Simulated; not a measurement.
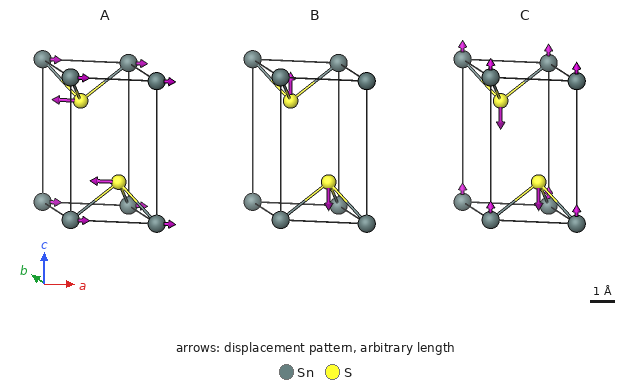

Modes of solid SnS$_{2}$ relaxed at 1 GPa, space group P-3m1 (No. 164), at the zone centre (one member of each degenerate set). The purple arrows give the relative displacements of the atoms. A ball-and-stick model of the cell of the calculation, seen slightly off an axis.

Theory: DFT PBE, scalar-relativistic, plane waves, PAW.

Frequencies are those without the non-analytic (LO–TO) term.

> Give the symmetry species and the selection rules of each.

A is E_u, infrared-active by symmetry (197 cm⁻¹). B is A₁g, Raman-active by symmetry (300 cm⁻¹). C is A₂u, infrared-active by symmetry (333 cm⁻¹). The crystal has a centre of inversion, so no mode is both.

Cost: the PBE phonon run behind this took 7.6 min of wall time on one thread of Arm Neoverse V1, with a peak memory of 1.4 GiB. The host was shared, and the program was a development build.
